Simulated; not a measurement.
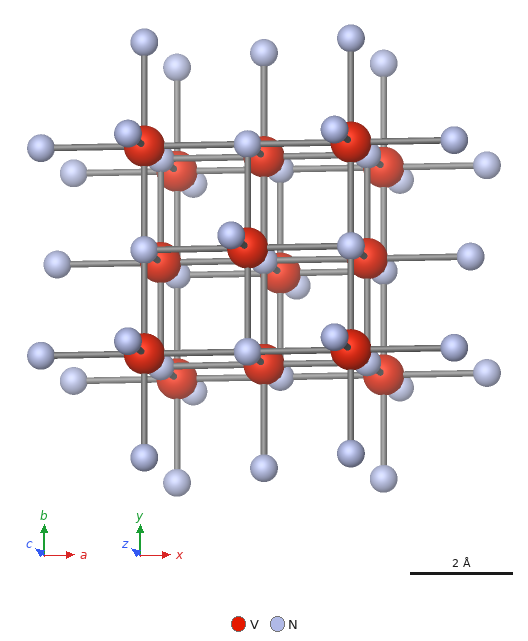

A scan of solid VN (Fm-3m): the cell is strained along y alone, with the atoms kept at their fractional coordinates. x, y and z are the Cartesian axes of the input. The picture shows the reference cell. A ball-and-stick model of the conventional cell (4 times the calculation's cell), seen along the c axis, with a slight tilt. Lengths and directions refer to the drawn axes.

Level of theory: DFT PBE, scalar-relativistic, plane waves, PAW. Set-up: plane-wave cutoff 420 eV; k-point mesh 26 × 26 × 26; occupations gaussian; smearing width 0.15 eV; no spin polarisation. Energies (free energies at the smearing named) are counted from the relaxed crystal.

The input:
```yaml
crystal:
  lattice:
    - [0.0, 2.0582921666, 2.0582921666]
    - [2.0582921666, 0.0, 2.0582921666]
    - [2.0582921666, 2.0582921666, 0.0]
  atoms:
    - { symbol: V, position: [0.0, 0.0, 0.0] }
    - { symbol: "N", position: [0.5, 0.5, 0.5] }
basis:
  ecutwfc: 420
kpoints:
  mp_grid: { grid: [26, 26, 26] }
hamiltonian:
  xc: pbe
scf:
  occupations: { method: gaussian, width: 0.15 }
output:
  forces: true
  stress: true
  eigenvalues: true
```

Launched with:
```bash
dft run input.yaml --threads 1 --pin off --max-ram 2560MiB --backend cpu --events-out ev --progress --plain --runs-dir out
```

> What energies does the calculation give (the strain: −0.020, −0.010, 0.000, 0.005, 0.015, 0.020)?

```csv
strain,energy change (meV/atom)
−0.020,7.36
−0.010,1.78
0.000,0.00
0.005,0.39
0.015,3.47
0.020,6.06
```

The lowest computed point lies at the strain 0.00 (0.00 meV/atom). The curvature at zero strain, (1/V) d²E/dε², is about 620 GPa; it is C₂₂ with clamped ions. The distortion takes the space group from Fm-3m to I4/mmm. At the strain −0.02 the cell of the drawing goes b 4.117 → 4.034 Å.

Time and hardware: 6 of the runs behind this (PBE single point; inputs of 2 atoms) took 5.6 to 45 s of wall time each (median 18 s), on one thread of Intel Xeon Platinum 8488C (Sapphire Rapids). The hosts were shared, so the times are rough. The program was a development build.
